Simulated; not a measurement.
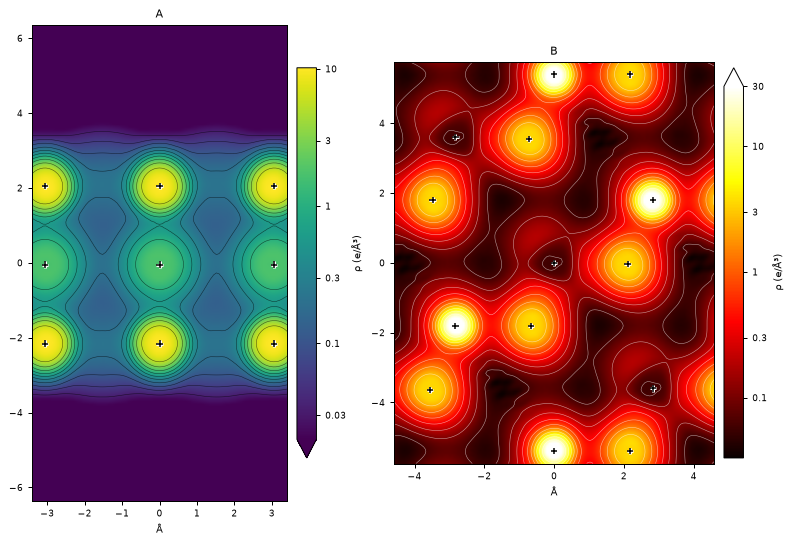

The valence charge density (pseudo) of 2 systems, each on a plane through atoms (crosses mark nuclei in the plane).

Computed with DFT PBE, scalar-relativistic, plane waves, PAW.

System 1: TiC (slab), the (100) plane of the calculation cell, a cut from vacuum to vacuum. Not relaxed (largest force component 0.9 eV/Å); computed without spin polarisation.

```xyz
24
Lattice="6.1277 0.0000 0.0000 0.0000 6.1277 0.0000 0.0000 0.0000 19.8112" Properties=species:S:1:pos:R:3 pbc="T T T"
Ti    1.5319    1.5319    4.0001
Ti    1.5319    4.5958    4.0001
Ti    4.5958    1.5319    4.0001
Ti    4.5958    4.5958    4.0001
C     0.0000    0.0000    4.0001
C     0.0000    3.0638    4.0001
C     3.0638    0.0000    4.0001
C     3.0638    3.0638    4.0001
Ti    0.0000    0.0000    6.1212
Ti    0.0000    3.0638    6.1212
Ti    3.0638    0.0000    6.1212
Ti    3.0638    3.0638    6.1212
C     1.5319    1.5319    6.1096
C     1.5319    4.5958    6.1096
C     4.5958    1.5319    6.1096
C     4.5958    4.5958    6.1096
Ti    1.5319    1.5319    8.2030
Ti    1.5319    4.5958    8.2030
Ti    4.5958    1.5319    8.2030
Ti    4.5958    4.5958    8.2030
C     0.0000    0.0000    8.3112
C     0.0000    3.0638    8.3112
C     3.0638    0.0000    8.3112
C     3.0638    3.0638    8.3112
```

System 2: Al3GaN4, the (110) plane of the conventional cell. Space group R3m; a structure from a database of computed crystals, not necessarily the ambient phase; changed on purpose from its base cell (equal engineering shear yz, xz and xy +0.0733, equal normal strain along x, y and z +0.0300); computed pressure about −11 GPa in this cell.

```cif
data_structure
_symmetry_space_group_name_H-M 'P 1'
_symmetry_Int_Tables_number 1
_cell_length_a 6.2354
_cell_length_b 6.2354
_cell_length_c 8.4820
_cell_angle_alpha 90.000
_cell_angle_beta 90.000
_cell_angle_gamma 120.000
_cell_volume 285.60
loop_
_atom_site_label
_atom_site_type_symbol
_atom_site_fract_x
_atom_site_fract_y
_atom_site_fract_z
_atom_site_occupancy
Al1 Al 0.50000 0.00000 0.00000 1
Al2 Al 0.16667 0.33333 0.33333 1
Al3 Al 0.83333 0.66667 0.66667 1
Al4 Al 0.50000 0.50000 0.00000 1
Al5 Al 0.16667 0.83333 0.33333 1
Al6 Al 0.83333 0.16667 0.66667 1
Al7 Al 0.00000 0.50000 0.00000 1
Al8 Al 0.66667 0.83333 0.33333 1
Al9 Al 0.33333 0.16667 0.66667 1
Ga1 Ga 0.00000 0.00000 0.00000 1
Ga2 Ga 0.66667 0.33333 0.33333 1
Ga3 Ga 0.33333 0.66667 0.66667 1
N1 N 0.49603 0.99207 0.24802 1
N2 N 0.16270 0.32540 0.58135 1
N3 N 0.82937 0.65873 0.91468 1
N4 N 0.49603 0.50397 0.24802 1
N5 N 0.16270 0.83730 0.58135 1
N6 N 0.82937 0.17063 0.91468 1
N7 N 0.00793 0.50397 0.24802 1
N8 N 0.67460 0.83730 0.58135 1
N9 N 0.34127 0.17063 0.91468 1
N10 N 0.00000 0.00000 0.25595 1
N11 N 0.66667 0.33333 0.58928 1
N12 N 0.33333 0.66667 0.92262 1
```

Match each panel to its system.

Answer. Panel A is system 1, TiC: the plane holds Ti and C. Ti–C (2.09 Å): ρ at the midpoint is about 0.59 e/Å³. Panel B is system 2, Al3GaN4: the plane holds Al, Ga and N. Al–N (1.92 Å): ρ at the midpoint is about 0.67 e/Å³.

Run times: of two timed runs behind this (PBE single point; inputs of 8 to 24 atoms), the shorter took 13 s of wall time and the longer 70 s, on 2 to 4 threads of AMD EPYC (Zen 3) or Intel Xeon at 2.5 GHz (Skylake/Cascade Lake). Launch command of the longer: `dft run input.yaml --threads 4 --pin off --max-ram 12288MiB --backend cpu --events-out ev --progress --plain --runs-dir out`. The hosts were shared, so the times are rough. The program was a development build.
